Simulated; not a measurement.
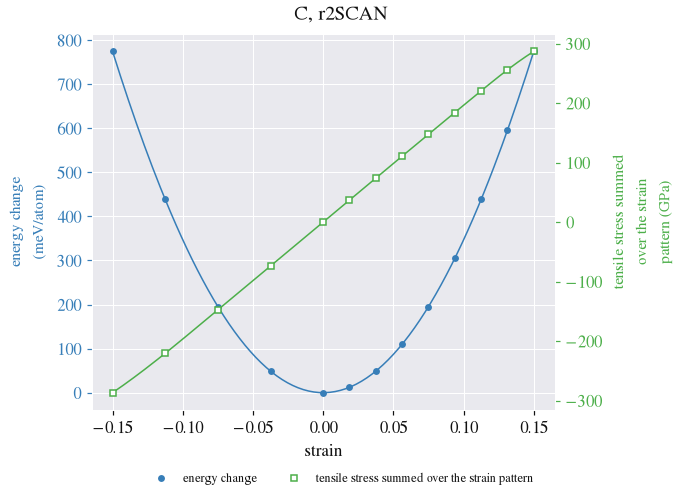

The picture above shows the energy change and tensile stress summed over the strain pattern against strain for C, space group Fd-3m (No. 227).

The given structure:
```yaml
crystal:
  lattice:
    - [0.00000, 1.78340, 1.78340]
    - [1.78340, 0.00000, 1.78340]
    - [1.78340, 1.78340, 0.00000]
  atoms:
    - { symbol: C, position: [0.50000, 0.50000, 0.50000] }
    - { symbol: C, position: [0.75000, 0.75000, 0.75000] }
```

How it was computed, with an electronic-structure code: homogeneous strain of a crystal along one Voigt pattern with engineering shear, fractional coordinates fixed, by plane-wave density functional theory with PAW datasets, free energies less that of the undisturbed cell; scalar-relativistic. Level: r2SCAN, no spin polarisation.

```
       setting                                                           value
   wave cutoff                                                          500 eV
        k mesh                                                        12×12×12
   occupations                                                        Gaussian
smearing width                                                         0.05 eV
       k shift                                          (0, 0, 0) (mesh steps)
         start                                                        as given
strain pattern  (1, -1, 0, 0, 0, 0) (xx yy zz yz xz xy with engineering shear)
```

The points at strain −0.1125, −0.0375, 0.075 and 0.15 follow from computed ones by symmetry.

> Does the undistorted structure sit at the bottom of the curve?

Yes: the energy rises on both sides of the starting structure, which is therefore a minimum along this path.

> What does the tensile stress summed over the strain pattern do across the range?

It rises from −287 GPa at strain −0.1500 to 287 GPa at 0.1500, and changes sign near 0.000.

Keep in mind: gap closes along the scan on a mesh chosen for the insulator; reference crystal is not relaxed.

Run times: 9 of the runs behind this (r2SCAN single point; inputs of 2 atoms) needed 1.4 to 14 s of wall time each (median 13 s), on one thread of Intel Xeon Platinum 8259CL (Skylake/Cascade Lake) or Intel Xeon at 2.5 GHz (Skylake/Cascade Lake). Launch command: `dft run input.yaml --threads 1 --pin off --max-ram 2560MiB --backend cpu --events-out ev --progress --plain --runs-dir out`. The hosts were shared, so the times are rough. The program was a development build.
